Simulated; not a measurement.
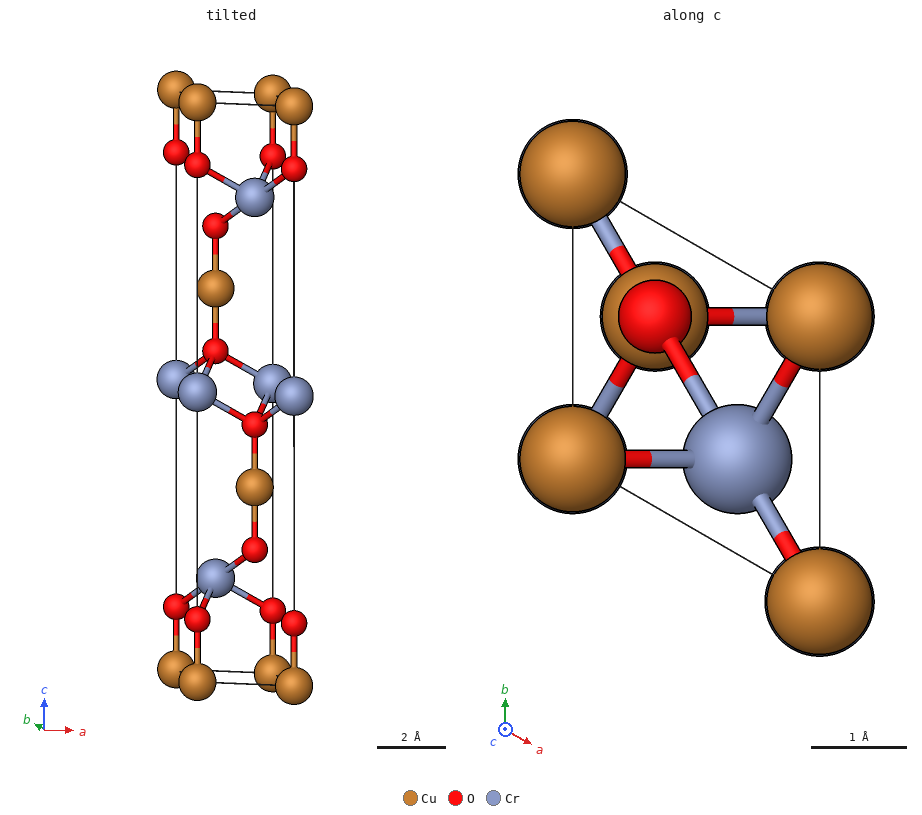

Ball-and-stick drawing of the structure, looking slightly off an axis and along the c axis. The lines enclose the conventional unit cell; boundary atoms appear with their images. Cell: a = 3.00 Å, b = 3.00 Å, c = 17.26 Å, α = 90.00°, β = 90.00°, γ = 120.00°.

Note that this is a structure as deposited in the Crystallography Open Database, scaled to 102.8 % of the listed volume, and that it hasn't been relaxed. It was the input of a calculation with the program.

> What structure is drawn here?

The material is CrCuO$_{2}$. The structure has R-3m (No. 166) symmetry and a rhombohedral (trigonal R) lattice. The prototype is delafossite (3R) type. One cell contains 3 Cr, 3 Cu, 6 O, 12 atoms in all. Cu bonds to two O in a linear arrangement at about 1.9 Å. O bonds to three Cr and one Cu in a distorted tetrahedral arrangement (about 2.0 Å to Cr, 1.9 Å to Cu). Cr bonds to six O in a distorted octahedral arrangement at about 2.0 Å. Some metal-metal contacts may not be counted. The bonds build a three-dimensional framework.

Calculation details: DFT, PAW plane waves, PBE+U; plane waves to 420 eV, k-points about 0.35 Å⁻¹ apart, Fermi-Dirac smearing of 0.012 eV, U_eff = 5.64 eV on Cr d, U_eff = 5.73 eV on Cu d, collinear spins.

> Which atoms carry magnetic moments in this run, and how do they order?

The state reached is ferromagnetic. Sizes: Cr 2.5 μB; net moment 6.0 μB in the run's cell of 8 atoms.

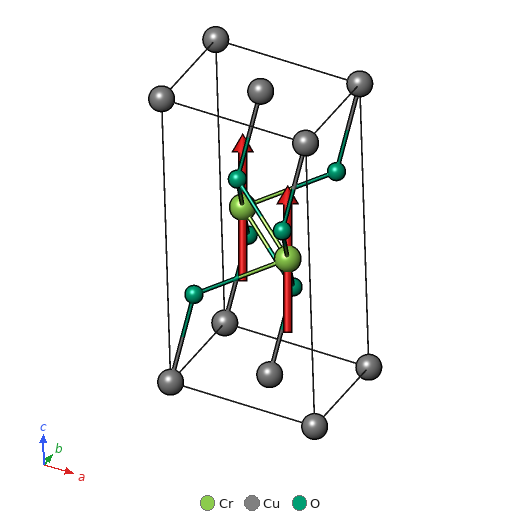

Site moments above 0.25 μB as arrows, small induced ones on non-metal atoms left out (red along the largest or up, blue against, purple across). The run's cell of 8 atoms is drawn in a reduced setting, so axes and origin can differ from the first picture.

> Does it come out as a metal, or with a gap?

A semiconductor at this level, with a gap of 2.28 eV on the k-mesh.

> How are the electrons shared out in a Bader analysis?

Cr +1.85 e; Cu +0.54 e; O -1.19 e.

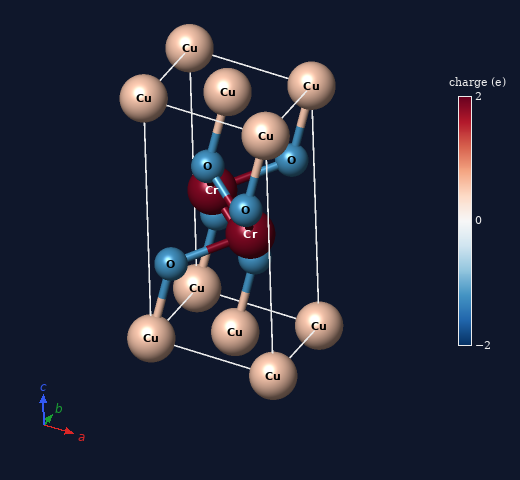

The atoms coloured by those charges. The run's cell of 8 atoms is drawn in a reduced setting, so axes and origin can differ from the first picture.

> Do the forces and the stress vanish for this geometry?

No. The largest force is 0.23 eV/Å, on O. The pressure is 5.0 GPa, so the cell would expand.

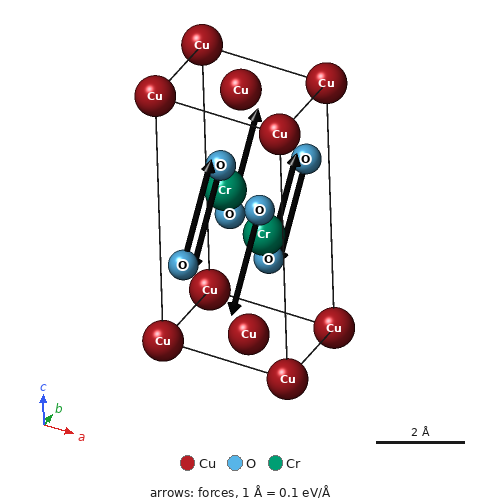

The forces as arrows. The run's cell of 8 atoms is drawn in a reduced setting, so axes and origin can differ from the first picture.

Timing: the run behind this (8 atoms in its input) took 2.2 min (wall time) on one thread (processor not recorded). Command: `dft run input.yaml --threads 1 --pin off --max-ram 2560MiB --backend cpu --events-out ev --progress --plain --runs-dir out`. The program was a development build.
